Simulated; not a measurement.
This input was run:

```
crystal:
  lattice:
    - [4.6715837659, 0.0, 0.0]
    - [-2.2687706696, 4.0836716972, 0.0]
    - [0.0, 0.0, 23.6265550505]
  atoms:
    - { symbol: Al, position: [0.1709883337, 0.3290116663, 0.3597646793] }
    - { symbol: Al, position: [0.8290116663, 0.6709883337, 0.3597646793] }
    - { symbol: Ru, position: [0.5, 0.0, 0.3597646793] }
    - { symbol: Al, position: [0.3290116663, 0.6709883337, 0.4532548931] }
    - { symbol: Al, position: [0.6709883337, 0.3290116663, 0.4532548931] }
    - { symbol: Ru, position: [0.0, 0.0, 0.4532548931] }
    - { symbol: Al, position: [0.6709883337, 0.8290116663, 0.5467451069] }
    - { symbol: Al, position: [0.3290116663, 0.1709883337, 0.5467451069] }
    - { symbol: Ru, position: [0.0, 0.5, 0.5467451069] }
    - { symbol: Al, position: [0.8290116663, 0.1709883337, 0.6402353207] }
    - { symbol: Al, position: [0.1709883337, 0.8290116663, 0.6402353207] }
    - { symbol: Ru, position: [0.5, 0.5, 0.6402353207] }
basis:
  ecutwfc: 420
kpoints:
  mp_grid: { grid: [7, 7, 1] }
hamiltonian:
  xc: pbe
scf:
  occupations: { method: gaussian, width: 0.05 }
output:
  forces: true
  eigenvalues: true
  write_density: true
  write_potential: true
  elf: true
  volumetric_format: npy
relax:
  adjacent_minimum: "off"
  f_tol: 0.03
  max_steps: 70
  constraints: [{ sites: [0, 1, 2, 3, 4, 5] }]
efield:
  axis: 3
  dipole_correction: true
  ramp_width: 0.04
```

Run as:
```bash
dft run input.yaml --threads 1 --pin off --max-ram 2560MiB --backend cpu --events-out ev --progress --plain --runs-dir out
```

What does the potential across the slab give for the work function?

The work function is 4.51 eV at the right face and 4.43 eV at the left. The vacuum levels differ by 0.08 eV, so the slab carries a dipole along its normal. Atoms held fixed in the relaxation can make the faces differ, or add to their difference. The outermost atoms are 6.7 Å apart, which leaves 16.9 Å of vacuum in a cell 23.6 Å high.

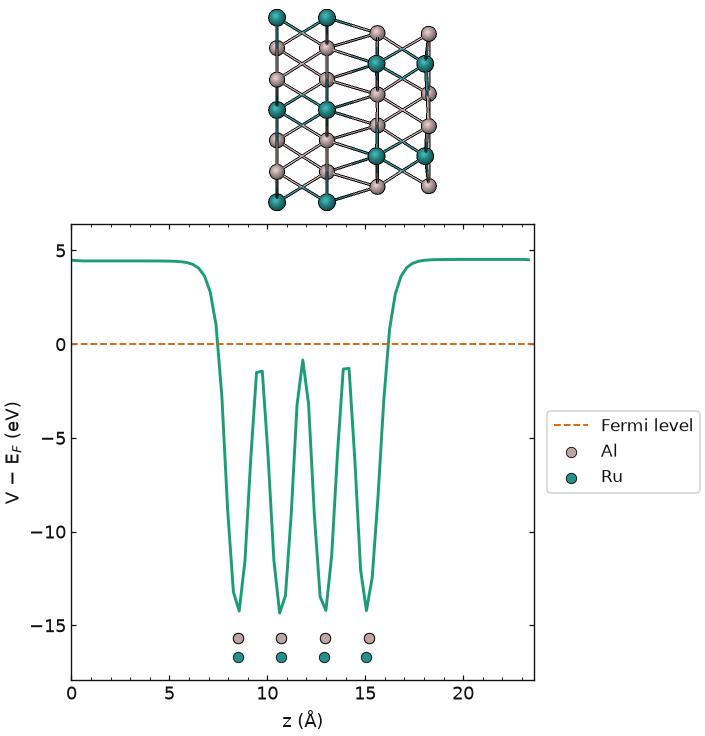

Plane-averaged electrostatic potential energy of an electron across the slab; circles at the bottom mark the heights of the atoms (positions after relaxation). The structure is drawn too.

A run of the PBE relaxation behind this (12 atoms in its input) needed 12 min on one thread of Intel Xeon at 2.5 GHz (Skylake/Cascade Lake), with a peak memory of 0.85 GiB. The host was shared with other jobs. The program was a development build.
